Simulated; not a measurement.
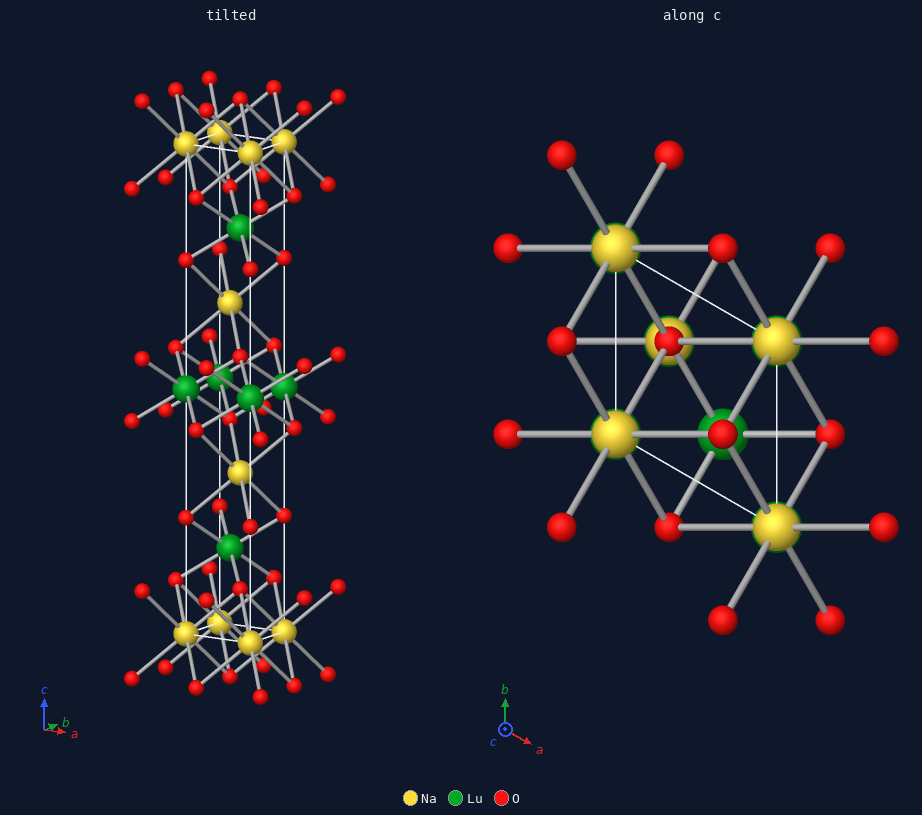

A ball-and-stick rendering, viewed slightly off an axis and along the c axis. The lines enclose the conventional unit cell; boundary atoms appear with their images. Some atoms of the next cells are drawn as well.

NaLuO$_{2}$, α-NaFeO₂ type, space group R-3m (No. 166), a = 3.317 Å, b = 3.317 Å, c = 16.439 Å, α = 90.00°, β = 90.00°, γ = 120.00°. The structure comes from a structure listed in the Materials Project. Earlier steps of the study, as a rule a relaxation of our own, may have changed the cell and positions, so they can lie some per cent off the listed ones. The program was used for an electronic-structure calculation on it.

This one geometry was computed with an electronic-structure code (DFT, plane waves, PAW) at three levels of theory: HSE06, PBE and r2SCAN. It was relaxed beforehand with r2SCAN.

Q: Which level gives the highest pressure at this volume, and what does that say about its equilibrium volume?

A: Highest: PBE (3.8 GPa), which points to the largest equilibrium volume. Lowest, with the smallest volume: r2SCAN (0.0 GPa). Levels within 0.5 GPa of each other can't be told apart.

Q: How does the band gap change with the level of theory?

A: PBE: a gap of 3.77 eV, direct; r2SCAN: a gap of 4.42 eV, direct; HSE06: a gap of 5.59 eV, direct.

Q: Collect the results in a table.

A:
| level | cutoff (eV) | k-mesh of the run's cell | gap (eV) | pressure (GPa) |
| --- | --- | --- | --- | --- |
| HSE06 | 420 | 6×6×6 | 5.59 | 1.2 |
| PBE | 420 | 10×10×10 | 3.77 | 3.8 |
| r2SCAN | 500 | 10×10×10 | 4.42 | 0.0 |

Gaps are taken on the k-mesh, the band path or extra points of each run.

Wall-clock times with 4 atoms in the input: PBE single point, 3.3 s; r2SCAN single point, 8.4 s; HSE06 single point, 91 s. They ran on 4 threads of Arm Neoverse V1. Launch command: `dft run input.yaml --threads 4 --pin off --max-ram 4608MiB --backend cpu --events-out ev --progress --plain --runs-dir out`. The times give a sense of scale, and aren't a controlled comparison. The hosts were shared, so the times are rough. The program was a development build.
